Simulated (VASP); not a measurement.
Consider Cd.

```xyz
2
Lattice="2.3416 -2.3416 0.0000 2.3416 2.3416 0.0000 0.0000 0.0000 3.9808" Properties=species:S:1:pos:R:3 pbc="T T T"
Cd    0.0000    0.0000    0.0000
Cd    2.3416    0.0000    1.9904
```

Space group I4/mmm; a cell that goes back to a database of computed crystals (as listed there, or changed since), not necessarily the ambient phase.

The calculation used Kohn-Sham DFT of a periodic cell, PBEsol, VASP PAW PBE potentials, recommended (VASP).

Question: What can the converged valence pseudo-density and electron localisation function tell about the bonding?

Answer: Cd–Cd (3.07 Å): ρ is about 0.17 e/Å³ halfway; the ELF is about 0.20 at the midpoint; no shared electron pair shows on this line.

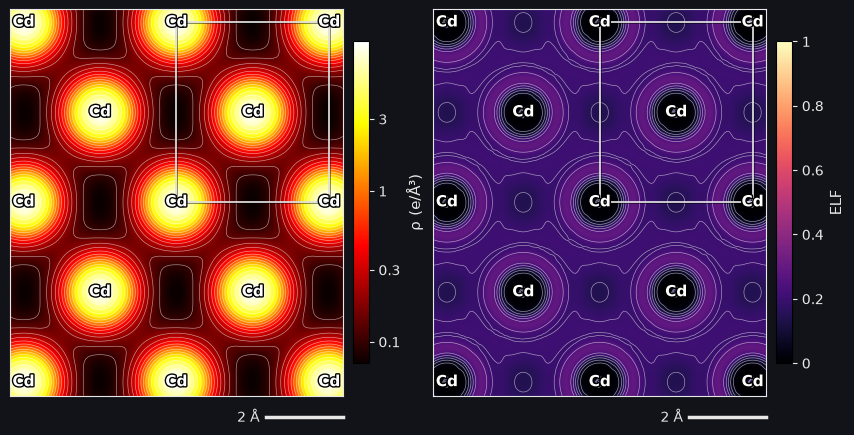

Computed valence pseudo-density and electron localisation function on the (11̄0) plane of the conventional cell, in this order. 

Core electrons are frozen (PAW), and the valence fields are smoothed inside the atomic spheres.

The PBEsol single point behind this took 2.2 min of wall time on one MPI rank of Intel Xeon Platinum 8488C (Sapphire Rapids). Launch command: `mpirun -np 1 vasp_std > vasp.out`. The host was shared with other jobs, which can slow a run.
